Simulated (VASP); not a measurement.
**Energy of MgSc along an even scaling of the cell**

System: MgSc (Pm-3m, 2 atoms in the cell).
Method: Kohn-Sham DFT of a periodic cell, PBE, VASP PAW PBE potentials, recommended, no spin polarisation (VASP 6.6.1).

The 7 runs differ only in the geometry, by an even scaling of the cell at fixed fractional positions. The structure derives from a Materials Project entry.

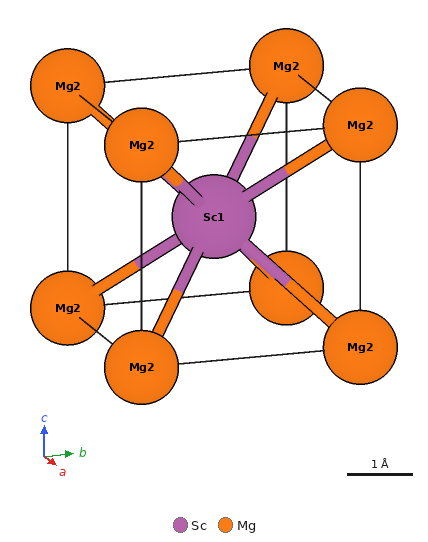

Figure 1. The structure of run 4 (ball-and-stick view of the cell of the calculation, seen slightly off an axis; atoms are numbered from 1 in the order of the input).

**INCAR of run 4**
```
SYSTEM = MgSc
ALGO     = Normal         ! electronic algorithm
EDIFF    = 1E-7           ! SCF threshold, eV
ENCUT    = 520            ! plane-wave cutoff, eV
GGA      = PE             ! functional
ISIF     = 2              ! what is computed and relaxed
ISMEAR   = -1             ! smearing method
LASPH    = .True.         ! aspherical terms in the spheres
LCHARG   = .False.        ! write CHGCAR
LREAL    = .False.        ! projectors in reciprocal space
LWAVE    = .False.        ! write WAVECAR
NBANDS   = 14             ! bands
NELM     = 100            ! most SCF steps
PREC     = Accurate       ! precision mode
SIGMA    = 0.05           ! smearing width, eV
```

**KPOINTS of run 4**
```
k-points
0
Gamma
  7 7 7
  0 0 0
```

**POSCAR of run 4**
```
MgSc
1.0
    3.5964512400      0.0000000000      0.0000000000
    0.0000000000      3.5964512400      0.0000000000
    0.0000000000      0.0000000000      3.5964512400
Sc Mg
1 1
Direct
    0.5000000000      0.5000000000      0.5000000000
    0.0000000000      0.0000000000      0.0000000000
```

Command:
```bash
cat potpaw_PBE.64/Sc_sv/POTCAR potpaw_PBE.64/Mg/POTCAR > POTCAR
mpirun -np 1 vasp_std > vasp.out
```

Run 3 has the same physical settings and fractional positions; its lattice vectors (Å) are:
```
   3.572313    0.000000    0.000000
   0.000000    3.572313    0.000000
   0.000000    0.000000    3.572313
```

**Results, with one run withheld**

```tsv
run	volume per atom (Å³)	free energy per atom, from the lowest run given (meV)	pressure (GPa)
1	21.864	14.39	3.43
2	22.329	6.20	2.17
3	22.794	?	?
4	23.259	0.00	−0.03
5	23.724	1.38	−0.98
6	24.189	5.40	−1.84
7	24.655	11.80	−2.62
```

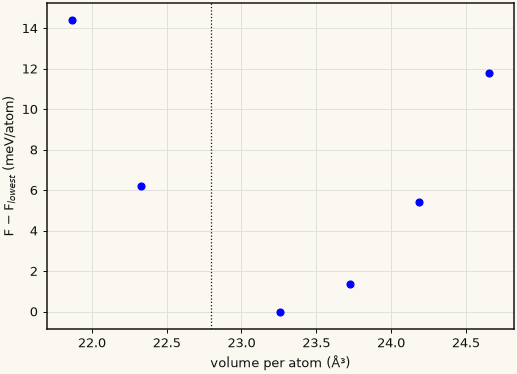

Figure 2. Free energy per atom of the runs given; the dotted line marks run 3.

What should run 3 give?

A cubic polynomial in V^(−2/3) (the Birch–Murnaghan form), fitted to the 6 runs given, misses them by at most 0.01 meV per atom. With x = V^(−2/3) − 0.12258 Å⁻², it reads F = 0.011909 − 148.8 x + 5.3964e+05 x² − 4.2175e+05 x³ (meV per atom). At run 3 it gives 1.51 meV per atom, and the run itself gives 1.51. The slope of the fit gives a pressure −dF/dV of 1.05 GPa there, and the run prints 1.02 GPa. The fit has its minimum at 23.262 Å³ per atom, where V d²F/dV² gives 49.7 GPa: the bulk modulus at this level, since symmetry fixes the shape and the positions.

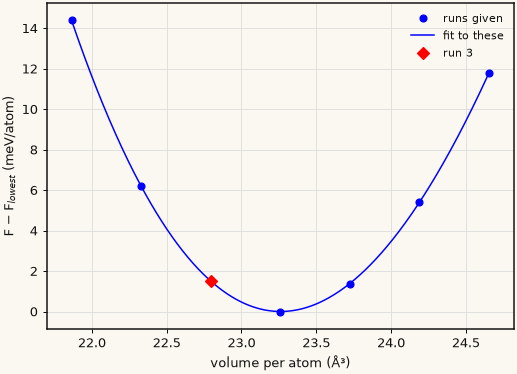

Figure 3. The fit and the withheld run.

**OSZICAR and lines of OUTCAR (run 3)**
```
N       E                     dE             d eps       ncg     rms          rms(c)
DAV:   1     0.120181916455E+03    0.12018E+03   -0.61514E+03   576   0.818E+02
DAV:   2    -0.620524868672E+01   -0.12639E+03   -0.12357E+03   560   0.289E+02
DAV:   3    -0.890682646729E+01   -0.27016E+01   -0.26544E+01   810   0.541E+01
DAV:   4    -0.895330329224E+01   -0.46477E-01   -0.46470E-01   614   0.631E+00
DAV:   5    -0.895475815639E+01   -0.14549E-02   -0.14548E-02   876   0.107E+00    0.551E+00
DAV:   6    -0.789017325435E+01    0.10646E+01   -0.18443E+00   858   0.176E+01    0.121E+00
DAV:   7    -0.785749944597E+01    0.32674E-01   -0.85074E-02   894   0.262E+00    0.662E-01
DAV:   8    -0.784980483513E+01    0.76946E-02   -0.18343E-02   814   0.181E+00    0.227E-01
DAV:   9    -0.784862815215E+01    0.11767E-02   -0.47913E-03   826   0.100E+00    0.585E-02
DAV:  10    -0.784851385731E+01    0.11429E-03   -0.56961E-04   838   0.280E-01    0.271E-02
DAV:  11    -0.784849131278E+01    0.22545E-04   -0.88077E-05   838   0.137E-01    0.889E-03
DAV:  12    -0.784849006337E+01    0.12494E-05   -0.37607E-06   852   0.257E-02    0.541E-04
DAV:  13    -0.784849004629E+01    0.17081E-07   -0.63353E-08   426   0.182E-03
   1 F= -.78484900E+01 E0= -.78400161E+01  d E =-.169478E-01
[... from OUTCAR:]
  free energy    TOTEN  =        -7.84849005 eV
  energy without entropy =       -7.83154225  energy(sigma->0) =       -7.84001615
 E-fermi :   3.2705     XC(G=0):  -9.3761     alpha+bet : -9.4531
  free  energy   TOTEN  =        -7.8484900463 eV
  energy  without entropy=       -7.8315422528  energy(sigma->0) =       -7.84001615
```

Wall times with 2 atoms in the input: PBE equation of state (6 runs), 16 to 25 s each; PBE single point, 20 s. They ran on one MPI rank of Intel Xeon Platinum 8375C (Ice Lake). The times give a sense of scale, and aren't a controlled comparison. The hosts were shared with other jobs.
